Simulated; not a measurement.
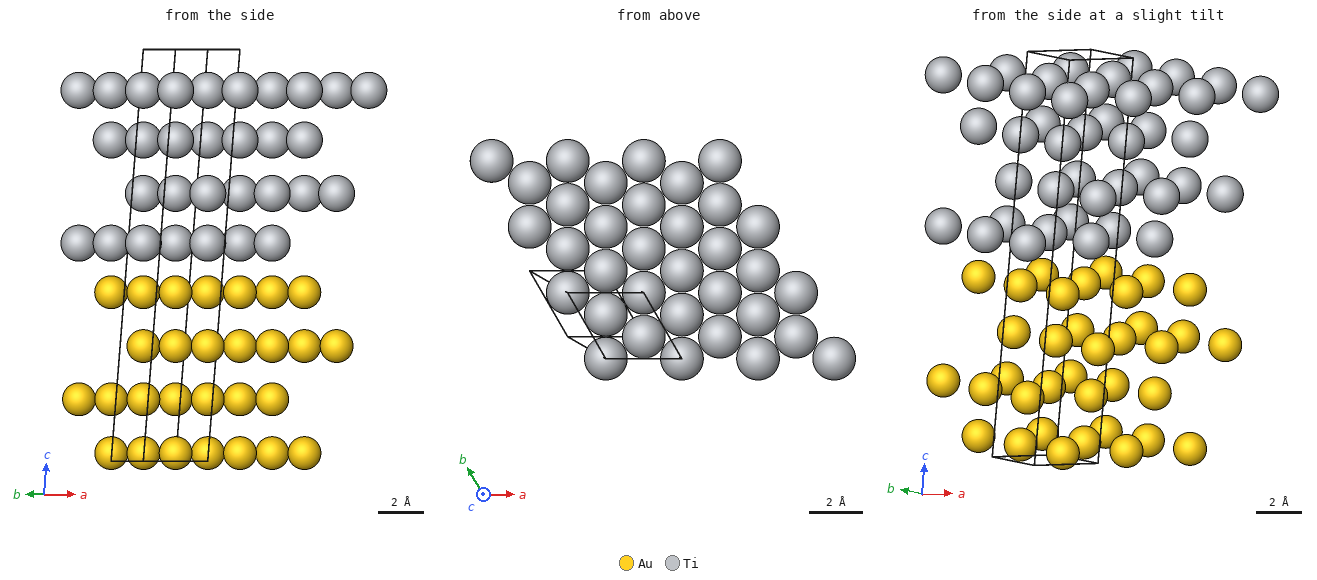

A spheres-only picture of a periodic stack of two materials, seen from the side, from above and from the side at a slight tilt; the box is the simulation cell in a reduced setting, and 3×3 cells are drawn in the plane (a layer on the cell's face shows at both ends).

What does the stack consist of?

Answer. Au (1 1 1) (Fm-3m, 4 atoms) and Ti (1 1 1) (Fm-3m, 4 atoms).

Give the in-plane cell and the period of the stack.

Answer. The in-plane vectors are 2.89 and 2.89 Å long, those of Au, to which Ti is strained; the stack repeats after 18.5 Å.

The atoms and the stacking vector were relaxed with DFT PBEsol, scalar-relativistic, plane waves, PAW, the in-plane cell held. The two parents, named as they started, are listed structures, not always the stable forms, and thin layers can change their stacking on relaxation.

Time and hardware: the PBEsol cell relaxation behind this (8 atoms in its input) took 6.3 min on one thread (processor not recorded). The program was a development build.
